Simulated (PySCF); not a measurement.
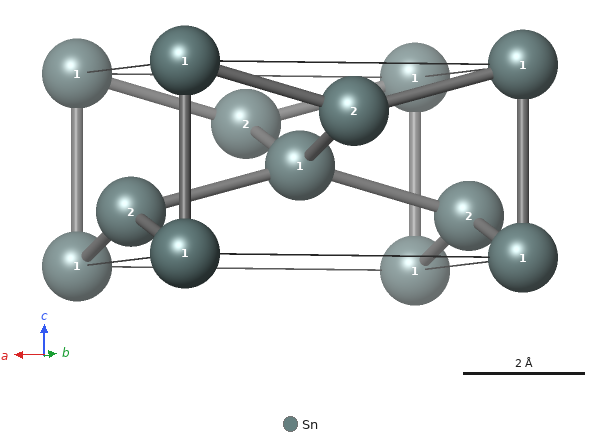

Fig. 1: The structure (ball-and-stick view of the cell 2 times as large as that of the calculation, set on its symmetry axes, seen at an oblique angle; atoms are numbered from 1 in the order of the input). An atom can appear more than once, as a periodic image.

Sn: charges calculation

Sn (I4₁/amd, 2 atoms in the cell), computed with Kohn-Sham DFT of a periodic cell in Gaussian orbitals, r2SCAN0, DZVP-MOLOPT-HYB/GTH-HYB (UZH), no spin polarisation (PySCF 2.14.0).

The structure derives from a Materials Project entry.

### The input
```python
import json
import numpy as np
from pyscf.pbc import gto, scf, dft, df

cell = gto.Cell()
cell.basis = 'DZVP-MOLOPT-HYB-GTH-q4'
cell.pseudo = 'GTH-HYB-q4'
cell.fromfile('Sn.xyz')
cell.ke_cutoff = 50  # hartree
cell.exp_to_discard = 0.02
cell.precision = 1e-08
cell.max_memory = 5880  # MB
cell.verbose = 4
cell.build()

res = {}
kpts = cell.make_kpts([2, 2, 2])
mf = dft.KRKS(cell, kpts, xc='HYB_MGGA_XC_R2SCAN0', exxdiv='ewald')
mf = mf.density_fit()
mf.with_df._cderi = 'cderi.h5'  # three-centre integrals saved by an earlier run on this cell, basis and mesh
mf.grids = dft.gen_grid.UniformGrids(cell)
mf = mf.smearing(sigma=0.00183747, method='fermi')  # hartree
mf.conv_tol = 1e-07
mf.max_cycle = 60

mf.kernel()
res.update(converged=bool(mf.converged), e_tot=mf.e_tot, nelec=cell.nelectron, nao=cell.nao, mesh=list(map(int, cell.mesh)), a=cell.lattice_vectors().tolist(), coords=cell.atom_coords().tolist(),
           mo_energy=[np.real(x).tolist() for x in mf.mo_energy], mo_occ=[np.real(x).tolist() for x in mf.mo_occ])
res.update(e_free=mf.e_free, e_zero=mf.e_zero)
res.update(kpts=cell.get_scaled_kpts(kpts).tolist())
res['parts'] = {k: float(np.real(v)) for k, v in mf.scf_summary.items() if np.isscalar(v)}
json.dump(res, open('results.json', 'w'))
if not mf.converged:
    raise SystemExit('SCF not converged')

print('levels (eV)')
for i, kp in enumerate(res['kpts'][:40]):
    print('k %7.4f %7.4f %7.4f  ' % tuple(kp), ' '.join('%.3f' % (x * 27.211386) for x in res['mo_energy'][i][:9]))

# Mulliken populations
dm, s = np.asarray(mf.make_rdm1()), np.asarray(mf.get_ovlp())
sites = cell.aoslice_by_atom()[:, 2:]
tot = np.einsum('kij,kji->i', dm, s).real / len(kpts)
res['mulliken'] = [cell.atom_charge(i) - tot[a0:a1].sum() for i, (a0, a1) in enumerate(sites)]
print('Mulliken charges', np.round(res['mulliken'], 5))
res['meta_lowdin'] = mf.mulliken_meta()[1].tolist()
res['done'] = True
json.dump(res, open('results.json', 'w'))
```

### File Sn.xyz
```
2
Lattice="-2.9401404553 2.9401404553 1.5993019889 2.9401404553 -2.9401404553 1.5993019889 2.9401404553 2.9401404553 -1.5993019889" Properties=species:S:1:pos:R:3 pbc="T T T"
Sn     0.0000000000      0.0000000000      0.0000000000
Sn     0.0000000000      2.9401404553      0.7996509944
```

Machine: 4 threads of AMD EPYC (Zen 3), 189 GiB of memory available, shared host.

Launched with:
```bash
OMP_NUM_THREADS=4 python -u run.py > log
```

### Log
```
Discarded 0 diffused primitive functions, 0 contracted functions

******** <class 'pyscf.pbc.scf.smearing.SmearingKRKS'> ********
method = SmearingKRKS
initial guess = minao
damping factor = 0
level_shift factor = 0
DIIS = <class 'pyscf.scf.diis.CDIIS'>
diis_start_cycle = 1
diis_space = 8
diis_damp = 0
SCF conv_tol = 1e-07
SCF conv_tol_grad = None
SCF max_cycles = 60
direct_scf = True
direct_scf_tol = 1e-13

******** PBC SCF flags ********
N kpts = 8
Exchange divergence treatment (exxdiv) = ewald
    madelung (= occupied orbital energy shift) = 0.19275426565582016
    Total energy shift due to Ewald probe charge = -1/2 * Nelec*madelung = -0.771017062623
Smearing method = fermi
DF object = <pyscf.pbc.df.df.GDF object>
XC functionals = HYB_MGGA_XC_R2SCAN0
small_rho_cutoff = 0
Uniform grid, mesh = [29 29 29]
Set gradient conv threshold to 0.000316228

******** <class 'pyscf.pbc.df.rsdf_builder._RSNucBuilder'> ********
mesh = [13 13 13] (2197 PWs)
ke_cutoff = 10.026468252191366
omega = 0.40158238177398686
exclude_d_aux = False
exclude_dd_block = True
j2c_eig_always = False
has_long_range = True
nelec by numeric integration = 7.999999999999928
init E= -7.14755879412544
    sigma = 0.00183747  Optimized mu = 0.226233215327  entropy = 1.36339967521e-07
nelec by numeric integration = 7.999999999999999
    Total E(T) = -7.01402026500902  Free energy = -7.01402026525954  E0 = -7.01402026513428
cycle= 1 E= -7.01402026500902  delta_E= 0.134  |g|= 0.061  |ddm|= 8.53
    sigma = 0.00183747  Optimized mu = 0.214171771983  entropy = 4.23798102341e-12
nelec by numeric integration = 7.999999999999936
    Total E(T) = -7.01455329348285  Free energy = -7.01455329348286  E0 = -7.01455329348286
cycle= 2 E= -7.01455329348285  delta_E= -0.000533  |g|= 0.00658  |ddm|= 0.368
    sigma = 0.00183747  Optimized mu = 0.214310916662  entropy = 4.14910810524e-12
nelec by numeric integration = 7.999999999999936
    Total E(T) = -7.01456208368171  Free energy = -7.01456208368172  E0 = -7.01456208368171
cycle= 3 E= -7.01456208368171  delta_E= -8.79e-06  |g|= 0.00367  |ddm|= 0.0618
    sigma = 0.00183747  Optimized mu = 0.214317073621  entropy = 4.12891336863e-12
nelec by numeric integration = 7.999999999999938
    Total E(T) = -7.01456319792694  Free energy = -7.01456319792695  E0 = -7.01456319792694
cycle= 4 E= -7.01456319792694  delta_E= -1.11e-06  |g|= 0.000328  |ddm|= 0.0121
    sigma = 0.00183747  Optimized mu = 0.21429324783  entropy = 4.11857642424e-12
nelec by numeric integration = 7.999999999999937
    Total E(T) = -7.01456321979642  Free energy = -7.01456321979643  E0 = -7.01456321979643
cycle= 5 E= -7.01456321979642  delta_E= -2.19e-08  |g|= 1.17e-05  |ddm|= 0.00341
    sigma = 0.00183747  Optimized mu = 0.214315611257  entropy = 4.11585441785e-12
nelec by numeric integration = 7.999999999999938
    Total E(T) = -7.01456321989088  Free energy = -7.01456321989089  E0 = -7.01456321989089
Extra cycle  E= -7.01456321989088  delta_E= -9.45e-11  |g|= 3.32e-06  |ddm|= 0.000233
converged SCF energy = -7.01456321989088
levels (eV)
k  0.0000  0.0000  0.0000   -6.791 1.743 3.506 3.506 10.612 13.970 13.970 14.504 14.672
k  0.0000 -0.0000  0.5000   -4.283 -4.283 7.349 7.349 8.740 8.741 14.204 14.204 17.993
k  0.0000  0.5000 -0.0000   -2.150 -0.407 3.111 3.717 4.314 9.483 10.114 11.984 16.185
k  0.0000  0.5000  0.5000   -2.150 -0.407 3.111 3.717 4.314 9.483 10.114 11.984 16.185
k  0.5000  0.0000 -0.0000   -2.150 -0.407 3.111 3.717 4.314 9.483 10.114 11.984 16.185
k  0.5000  0.0000  0.5000   -2.150 -0.407 3.111 3.717 4.314 9.483 10.114 11.984 16.185
k  0.5000  0.5000 -0.0000   -4.283 -4.283 7.349 7.349 8.740 8.741 14.204 14.204 17.993
k  0.5000  0.5000  0.5000   -2.745 -2.745 0.417 0.417 12.759 12.759 17.320 17.320 21.346
Mulliken charges [ 0.00004 -0.00004]
 ** Mulliken pop on meta-lowdin orthogonal AOs **
 ** Mulliken pop  **
pop of  0 Sn 5s           1.63790
pop of  0 Sn 6s           0.00284
pop of  0 Sn 5px          0.32925
pop of  0 Sn 5py          0.32925
pop of  0 Sn 5pz          0.43799
pop of  0 Sn 6px          0.37355
pop of  0 Sn 6py          0.37355
pop of  0 Sn 6pz          0.43806
pop of  0 Sn 5dxy         0.00457
pop of  0 Sn 5dyz         0.02242
pop of  0 Sn 5dz^2        0.01979
pop of  0 Sn 5dxz         0.00840
pop of  0 Sn 5dx2-y2      0.02242
pop of  1 Sn 5s           1.63791
pop of  1 Sn 6s           0.00284
pop of  1 Sn 5px          0.32925
pop of  1 Sn 5py          0.32925
pop of  1 Sn 5pz          0.43799
pop of  1 Sn 6px          0.37355
pop of  1 Sn 6py          0.37355
pop of  1 Sn 6pz          0.43805
pop of  1 Sn 5dxy         0.00457
pop of  1 Sn 5dyz         0.02242
pop of  1 Sn 5dz^2        0.01979
pop of  1 Sn 5dxz         0.00840
pop of  1 Sn 5dx2-y2      0.02242
 ** Mulliken atomic charges  **
charge of    0Sn =      0.00001
charge of    1Sn =     -0.00001
```

### Results in brief

```tsv
quantity	value
outcome	converged
space group (tolerance 0.01 Å)	I4₁/amd (141)
electrons treated	8
free energy	−190.8760 eV
total energy	−190.8760 eV
Fermi energy	5.832 eV
gap on the k-point mesh	none (metallic)
wall time	39 s (CPU time 1.7 min)
peak memory	0.48 GiB
```

### Notes

Points of doubt noted for this run: coarse mesh; mesh coarse for exact exchange. The k-point mesh is coarse for a cell of this size, so the results may not be converged.
